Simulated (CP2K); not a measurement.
**Energy of MoS2 along an even scaling of the cell**

System: MoS2 (3 atoms in the cell).
Method: Kohn-Sham DFT of a periodic cell, PBE, GTH-PBE with UZH-TZVP basis, no spin polarisation (CP2K 2026.2).

The 6 runs differ only in the geometry, by an even scaling of the cell at fixed fractional positions. The structure derives from a Materials Project entry.

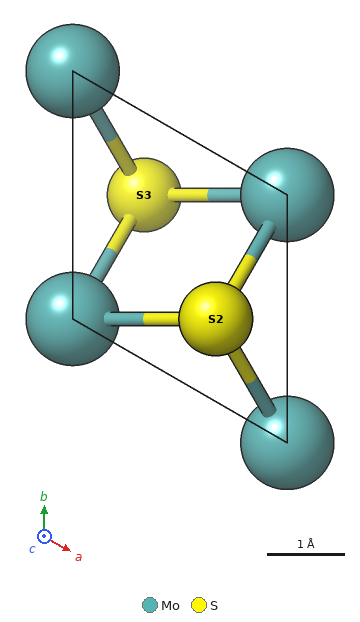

Figure 1. The structure of run 4 (ball-and-stick view of the cell of the calculation, along the c axis; atoms are numbered from 1 in the order of the input).

**Input of run 4**
```
&GLOBAL
  PROJECT mos2_eos
  RUN_TYPE ENERGY_FORCE
  PRINT_LEVEL LOW
&END GLOBAL
&FORCE_EVAL
  METHOD QS
  STRESS_TENSOR ANALYTICAL
  &DFT
    BASIS_SET_FILE_NAME BASIS_MOLOPT_UZH
    POTENTIAL_FILE_NAME POTENTIAL_UZH
    WFN_RESTART_FILE_NAME previous-RESTART.kp
    &MGRID
      CUTOFF 450
      REL_CUTOFF 60
      NGRIDS 4
    &END MGRID
    &QS
      METHOD GPW
      EPS_DEFAULT 1.0E-10
    &END QS
    &KPOINTS
      SCHEME MONKHORST-PACK 9 9 4
      GAMMA_CENTERED T
      SYMMETRY T
      SYMMETRY_BACKEND SPGLIB
    &END KPOINTS
    &SCF
      SCF_GUESS RESTART
      EPS_SCF 1.0E-6
      MAX_SCF 100
      ADDED_MOS 15
      CHOLESKY OFF
      EPS_EIGVAL 1.0E-7
      &DIAGONALIZATION ON
        ALGORITHM STANDARD
      &END DIAGONALIZATION
      &MIXING ON
        METHOD BROYDEN_MIXING
        ALPHA 0.4
        BETA 1.5
        NBUFFER 8
      &END MIXING
      &SMEAR ON
        METHOD FERMI_DIRAC
        ELECTRONIC_TEMPERATURE 580.23
      &END SMEAR
    &END SCF
    &XC
      &XC_FUNCTIONAL PBE
      &END XC_FUNCTIONAL
    &END XC
    &PRINT
      &KPOINTS ON
      &END KPOINTS
      &MULLIKEN ON
      &END MULLIKEN
      &MO ON
        ENERGIES T
        OCCUPATION_NUMBERS T
        &EACH
          QS_SCF 0
        &END EACH
        ADD_LAST NUMERIC
      &END MO
    &END PRINT
  &END DFT
  &SUBSYS
    &CELL
      A 3.2488391220 0.0000000000 0.0000000000
      B -1.6244195610 2.8135772124 0.0000000000
      C 0.0000000000 0.0000000000 6.3542790981
      PERIODIC XYZ
    &END CELL
    &COORD
      SCALED
      Mo  0.0000000000 0.0000000000 0.5000000000
      S   0.6666666667 0.3333333333 0.7446806800
      S   0.3333333333 0.6666666667 0.2553193200
    &END COORD
    &KIND Mo
      BASIS_SET TZVP-MOLOPT-PBE-GTH-q14
      POTENTIAL GTH-PBE-q14
    &END KIND
    &KIND S
      BASIS_SET TZVP-MOLOPT-PBE-GTH-q6
      POTENTIAL GTH-PBE-q6
    &END KIND
    &PRINT
      &ATOMIC_COORDINATES ON
      &END ATOMIC_COORDINATES
      &CELL ON
      &END CELL
    &END PRINT
  &END SUBSYS
  &PRINT
    &FORCES ON
    &END FORCES
    &STRESS_TENSOR ON
    &END STRESS_TENSOR
  &END PRINT
&END FORCE_EVAL
```

Command:
```bash
OMP_NUM_THREADS=1 cp2k.psmp -i mos2_eos.inp -o mos2_eos.out
```

Run 2 differs from it as follows:
```diff
-      A 3.2488391220 0.0000000000 0.0000000000
-      B -1.6244195610 2.8135772124 0.0000000000
-      C 0.0000000000 0.0000000000 6.3542790981
+      A 3.1838448285 0.0000000000 0.0000000000
+      B -1.5919224143 2.7572905031 0.0000000000
+      C 0.0000000000 0.0000000000 6.2271592669
```

**Results, with one run withheld**

```csv
run,volume per atom (Å³),"free energy per atom, from the lowest run given (meV)",pressure (GPa)
1,17.843,51.29,12.09
2,18.222,?,?
3,18.602,10.93,5.19
4,19.361,0.00,−0.38
5,19.741,3.76,−2.75
6,20.120,12.83,−4.87
```

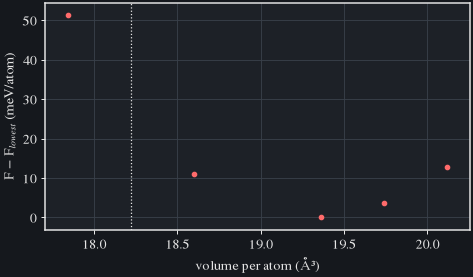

Figure 2. Free energy per atom of the runs given; the dotted line marks run 2.

Fit the runs given and predict run 2.

A cubic polynomial in V^(−2/3) (the Birch–Murnaghan form), fitted to the 5 runs given, misses them by under 0.01 meV per atom. With x = V^(−2/3) − 0.13993 Å⁻², it reads F = 0.7792 + 1755 x + 9.1027e+05 x² + 1.3642e+06 x³ (meV per atom). At run 2 it gives 27.05 meV per atom, and the run itself gives 27.03. The slope of the fit gives a pressure −dF/dV of 8.46 GPa there, and the run prints 8.45 GPa. The fit has its minimum at 19.304 Å³ per atom, where V d²F/dV² gives 129 GPa. Cell shape and fractional positions are held, so this is the stiffness under even scaling; the relaxed bulk modulus wasn't computed and can be far lower in a crystal of layers, chains or molecules like this one.

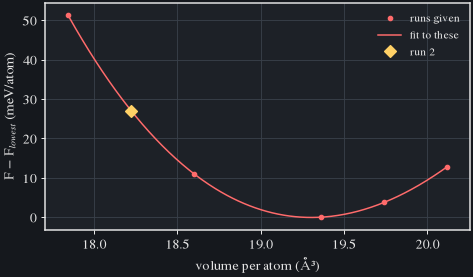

Figure 3. The fit and the withheld run.

**Some lines of the output (run 2)**
```
[...]
 CELL| Volume [angstrom^3]:                                            54.666893
 CELL_REF| Volume [angstrom^3]:                                        54.666893
                        Smear method:                                FERMI_DIRAC
  Step     Update method      Time    Convergence         Total energy    Change
  Fermi energy:                                                 0.32156018098648
  Total energy:                                               -88.31068208727751
  Total energy (extrapolated to T->0):                        -88.31053008539115
 MO| E(Fermi):            0.321560 a.u.          8.750098 eV
```

Time and hardware: 6 timed runs behind this (PBE single point; inputs of 3 atoms) took 39 to 63 s of wall time each (median 48 s), on one thread of Intel Xeon Platinum 8375C (Ice Lake). The hosts were shared with other jobs, which can slow a run.
